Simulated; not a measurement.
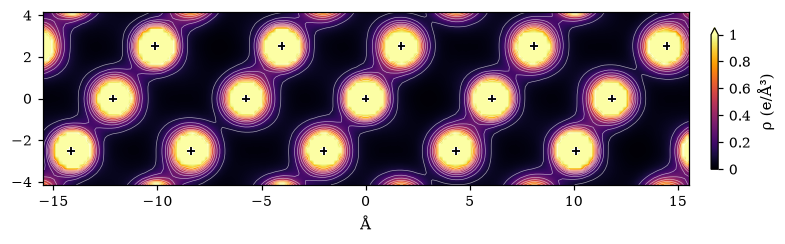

The valence pseudo-density on a plane through atoms (crosses mark nuclei in the plane).

Level of theory: DFT PBEsol, scalar-relativistic, plane waves, PAW.

Candidates:
A. SiO$_{2}$, a = 5.08 Å, b = 5.08 Å, c = 5.56 Å, α = 90.00°, β = 90.00°, γ = 120.00°. Space group P6₄22; a cell that goes back to a database of computed crystals (as listed there, or changed since), not necessarily the ambient phase.
B. Bi$_{2}$Te$_{3}$, a = 4.38 Å, b = 4.38 Å, c = 30.32 Å, α = 90.00°, β = 90.00°, γ = 120.00°. Space group R-3m.
C. Ti (slab), a = 2.87 Å, b = 2.87 Å, c = 24.02 Å, α = 90.00°, β = 90.00°, γ = 120.00°. Relaxed with some atoms or directions held in place (force components of up to 0.5 eV/Å remain); computed without spin polarisation.

**Which system is this?**

Candidate B: Bi$_{2}$Te$_{3}$ on the (110) plane of the conventional cell, which holds Bi and Te. Bi–Te (3.06 Å): ρ is about 0.29 e/Å³ halfway. Bi–Te (3.23 Å): ρ is about 0.21 e/Å³ halfway.

Timing: 3 timed runs behind this (inputs of 4 to 9 atoms) took 15 s to 5.8 min of wall time each, on 1 to 4 threads of various AMD EPYC, Arm Neoverse and Intel Xeon processors. The hosts were shared, so the times are rough. The program was a development build.
